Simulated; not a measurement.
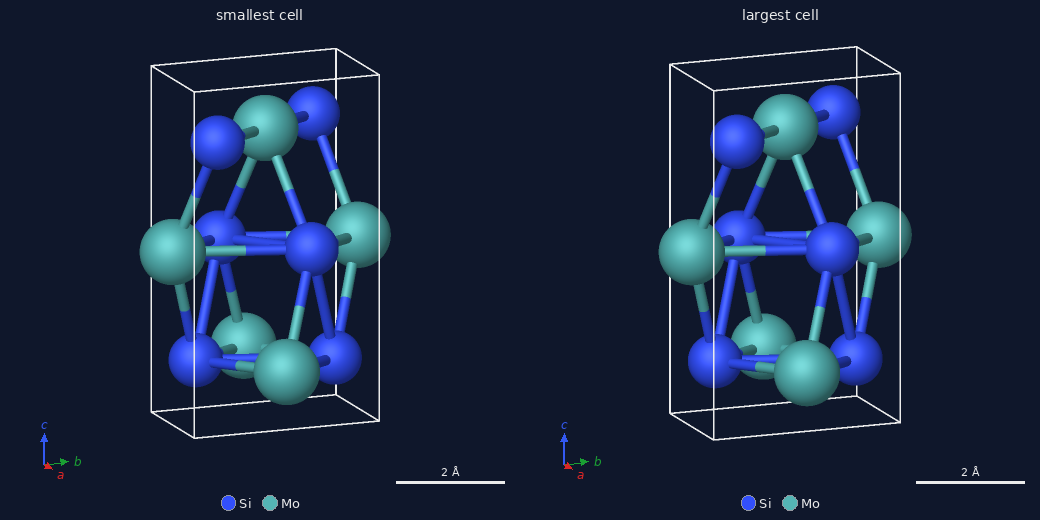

Si₂Mo, space group P6₂22 (No. 180), relaxed (cell and atoms, zero pressure) with four choices of dispersion term on top of PBEsol; the smallest and the largest of the relaxed conventional cells are drawn to one scale (sticks follow a distance rule). The start was a structure listed in the Materials Project. Other forms of this composition are known.

Alike in all runs: unnamed code; functional PBEsol; potentials built-in PAW; cutoff 420 eV; k mesh 7 × 7 × 4 on the run's cell of 9 atoms; occupations fermi-dirac, width 0.05 eV; no spin polarisation; no spin-orbit coupling.

| level | volume (Å³/atom) | a (Å) | c (Å) | gap (eV) |
| --- | --- | --- | --- | --- |
| D3(BJ)-ATM | 12.91 | 4.536 | 6.520 | 0.26 |
| D4 | 13.01 | 4.548 | 6.535 | 0.26 |
| none | 13.22 | 4.575 | 6.566 | 0.26 |
| D3(BJ) | ? | ? | ? | ? |

**What does D3(BJ) give?**

Volume 12.84 Å³/atom; a 4.527 Å; c 6.509 Å; gap 0.25 eV. That is the smallest volume of all.

**Order the levels by the relaxed volume, smallest first.**

D3(BJ) (12.84 Å³/atom), D3(BJ)-ATM (12.91 Å³/atom), D4 (13.01 Å³/atom), none (13.22 Å³/atom). Rows within a few tenths of a per cent can't be told apart.

Gaps are the least found among the computed k-points; where the band edges lie elsewhere, the true gap is smaller, at times by an eV.

Caveat: the plane-wave basis is chosen anew once the cell has moved, so the energies of steps on either side of that aren't comparable; semilocal functionals give gaps below the measured ones; gaps of a few tenths of an eV or less are fragile: at this level of theory the bands may already be inverted off the mesh, while measured gaps, where the compound is known, are often wider than semilocal functionals give.

Time and hardware: 4 timed runs behind this (inputs of 9 atoms) took 14 to 18 s of wall time each, on 4 threads of Arm Neoverse V2. Among them: PBEsol cell relaxation, 14 s; PBEsol+D3(BJ) cell relaxation, 17 s; PBEsol+D4 cell relaxation, 17 s. Launch command: `dft run input.yaml --threads 4 --pin off --max-ram 11264MiB --backend cpu --events-out ev --progress --plain --runs-dir out`. This isn't a like-for-like benchmark. The hosts were shared, so the times are rough. The program was a development build.
